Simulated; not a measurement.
**GePb3O5: densities and their changes**

Space group Cmm2. The cell comes from a database of computed structures, not from a measurement.

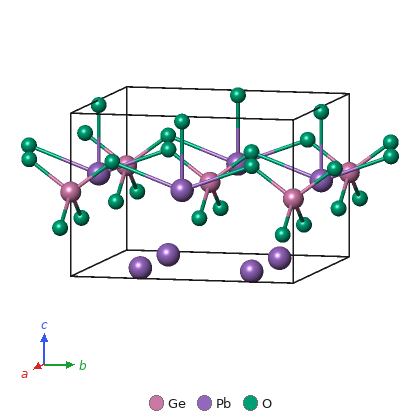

The conventional cell.

Input

```
crystal:
  lattice:
    - [3.788586, -3.844613, 0.0]
    - [3.788586, 3.844613, 0.0]
    - [0.0, 0.0, 5.500928]
  atoms:
    - { symbol: Ge, position: [0.0, 0.0, 0.483373] }
    - { symbol: Pb, position: [0.5, 0.5, 0.451866] }
    - { symbol: Pb, position: [0.5, 0.0, 0.978534] }
    - { symbol: Pb, position: [0.0, 0.5, 0.978534] }
    - { symbol: O, position: [0.813454, 0.186546, 0.29054] }
    - { symbol: O, position: [0.809321, 0.809321, 0.672772] }
    - { symbol: O, position: [0.190679, 0.190679, 0.672772] }
    - { symbol: O, position: [0.186546, 0.813454, 0.29054] }
    - { symbol: O, position: [0.5, 0.5, 0.030988] }
basis:
  ecutwfc: 420
  fft_grid_basis: typed
kpoints:
  mp_grid: { grid: [6, 6, 6] }
hamiltonian:
  xc: pbe
  pseudopotentials: { kind: paw }
scf:
  occupations: { method: gaussian, width: 0.05 }
output:
  forces: true
  stress: true
  eigenvalues: true
  bader: true
  write_density: true
  volumetric_format: npy
  elf: true
```

Run with:

```sh
dft run input.yaml --threads 2 --pin off --max-ram 4096MiB --backend cpu --events-out ev --progress --plain --runs-dir out
```

The picture shows the conventional cell (a = 7.58 Å, b = 7.69 Å, c = 5.50 Å, α = 90.00°, β = 90.00°, γ = 90.00°).

These are results of DFT PBE, scalar-relativistic, plane waves, PAW, not measurements.

Core electrons are frozen (PAW), so the maps are meaningful between the atoms, not at the nuclei.

## 1. Bonding charge

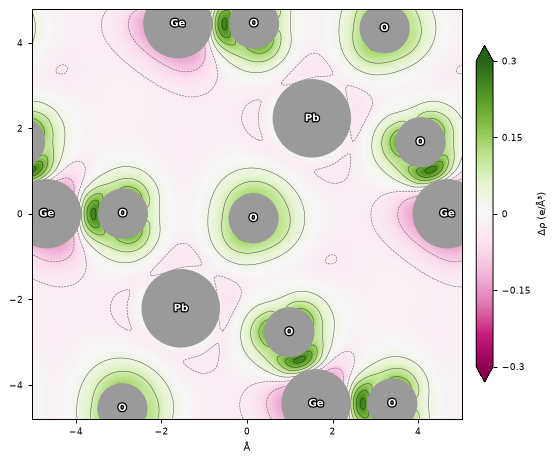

Deformation density (self-consistent density less superposed neutral spherical atoms): a map on the (111) plane of the conventional cell, with grey discs over the atomic cores. Cores are masked to 0.8 Å (Ge), 0.9 Å (Pb) and 0.6 Å (O).

Question: Describe the bonding charge.

Answer: Ge–O (1.78 Å): Δρ is +0.15 e/Å³ at the midpoint (close to a masked core, so read it with care).
O–Pb (2.32 Å): Δρ is +0.013 e/Å³ at the midpoint, so little or no bond charge builds up halfway (this contact isn't in the plane drawn).
Over the whole cell, outside the masked cores, the largest gain, 0.26 e/Å³, lies 0.7 Å from an oxygen nucleus and 1.1 Å from a germanium one, and the largest loss lies at the edge of the masked core of Ge.
In all about 0.29 e an atom is rearranged against the free atoms.
Bader charges: Ge +2.25, Pb +1.29 and O −1.24 to −1.17 e.

## 2. States by energy

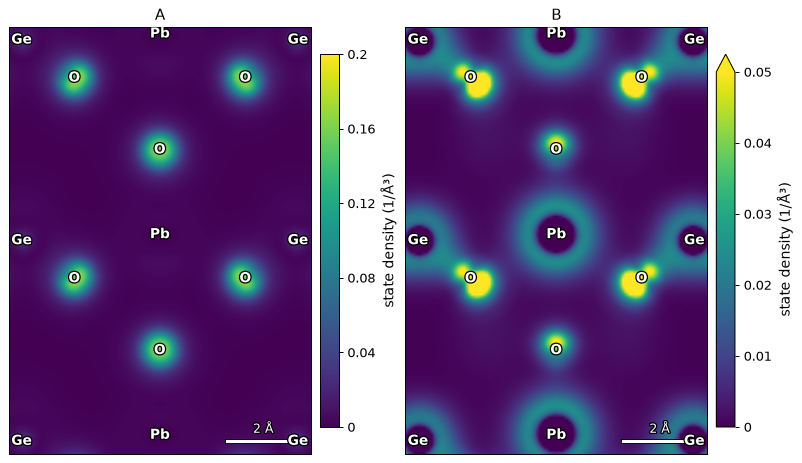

GePb3O5: densities of the states in two energy windows, on the (010) plane of the conventional cell.

Question: The windows, about the valence-band maximum, are −8.5 to −5.3 eV and −4.8 to 0.0 eV. Which panel shows which?

Answer: Panel A: −4.8 to 0.0 eV, the whole upper valence band, mainly O 2p (80 %) and Pb 6p (10 %).
Panel B: −8.5 to −5.3 eV, a separate group of bands, mainly Pb 6s (55 %) and O 2p (30 %).
The characters are Löwdin shares on a minimal set of atomic orbitals.

## 3. Change of volume

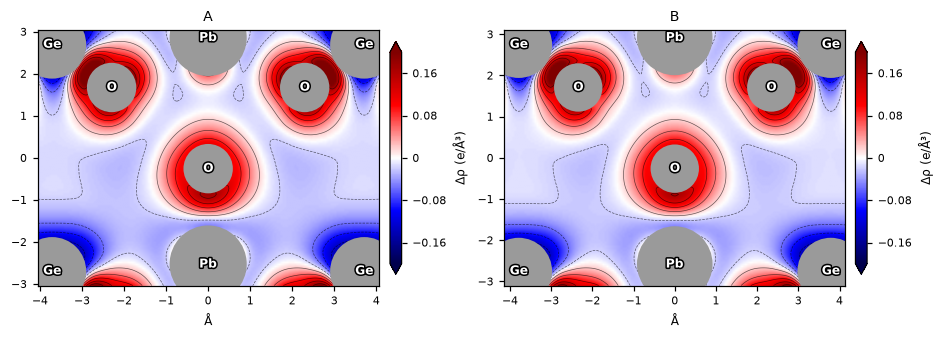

GePb3O5: deformation density on the (010) plane of the conventional cell at two volumes, with the same fractional coordinates and one colour scale. Grey discs cover the cores. Panel A has 94 % of the volume of panel B.

Question: How do bonds, bonding charge and pressure respond to this change of volume?

Answer: The pressure is 0.1 GPa in B and 6.8 GPa in A.
- Bader charges in B: Ge +2.25, Pb +1.29 and O −1.24 to −1.17 e; in A: Ge +2.30, Pb +1.29 and O −1.25 to −1.18 e.
- The rearranged charge is 0.29 e an atom in B and 0.29 e in A.
- The scaled cell isn't relaxed: forces reach 0.7 eV/Å.

## 4. Doping

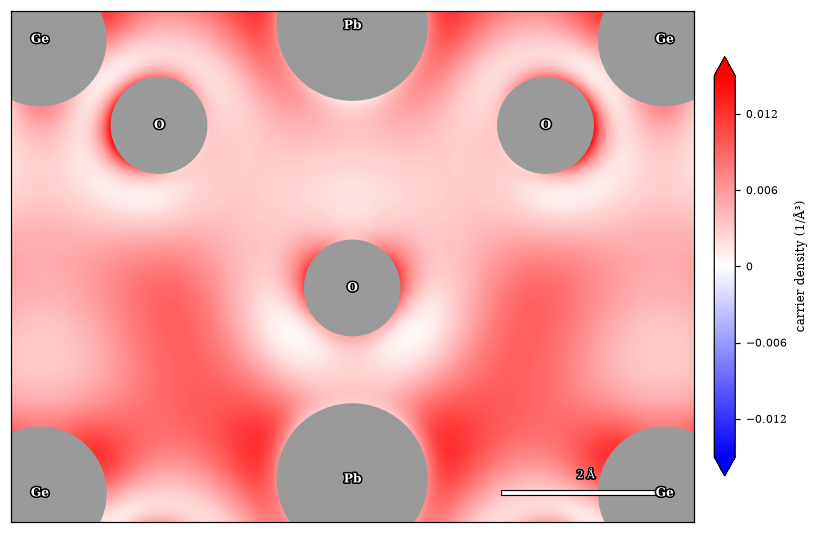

Where the extra electron sits when 1 electron is added to the 9-atom cell of the calculation (uniform compensating background, atoms fixed); the change of density for each carrier, counted positive where the carrier is: a map on the (010) plane of the conventional cell, with grey discs over the atomic cores. Cores are masked to 0.8 Å (Ge), 0.9 Å (Pb) and 0.6 Å (O).

Question: Where does the doped charge go?

Answer: Summed over atomic cells sized by the Bader volumes, the added electron divides as Pb about 60 %, O about 35 % and Ge little; the most favoured element is Pb, which fills 45 % of the volume.
Over the whole cell, outside the cores, it is densest at the edge of the masked core of O.
The counter-flow of charge adds up to under 0.1 e for each carrier.
These are shares of the net change, screening included; the states that take the carrier can be more concentrated.
This is very heavy doping, far beyond the dilute limit.

## 5. Moving an atom

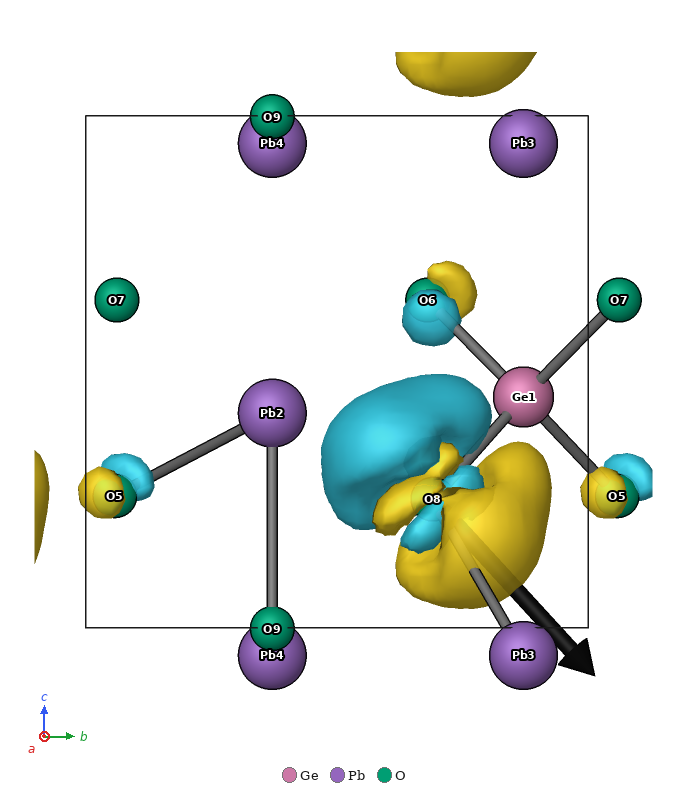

O8 was moved by 0.05 Å roughly along [0 1 −1] in the axes of the cell drawn (arrow, not to scale). Change of the density less the rigid motion of the neutral atom's own density: yellow surfaces at +0.004 and cyan ones at −0.004 e/Å³, in the cell of the calculation (origin moved) seen along the a axis.

Question: Describe the electronic response.

Answer: About 0.05 e is rearranged in the cell. Outside the cores the largest gain lies at the edge of the masked core of O, and the largest loss lies there too, on other sides.

Question: What restoring force does the calculation give for this move?

Answer: The force on it changes by 0.18 eV/Å along the move, against it: a stiffness of about 3.5 eV/Å² for this sublattice shift.

## 6. Putting it together

Charge passes from Ge (Pauling electronegativity 2.01, the largest loss an atom) to O (3.44, the largest gain), the direction that the scale predicts; the Bader charges fall short of whole formal charges, as they usually do. The electron favours Pb (60 % of it on 45 % of the volume), in line with the bottom of the conduction band, which is mainly Pb 6p. A carrier enters the states at the band edge, and screening then spreads part of it over the cell. The two pressures give a mean stiffness −ΔP/Δln V of about 108 GPa over this range, with the atoms held at their fractional positions.

Run times: 110 s (base cell), 43 s (state densities), 100 s (scaled cell), 110 s (electron) and 2.8 min (moved atom), on 2 threads of Arm Neoverse N1, on a shared host.
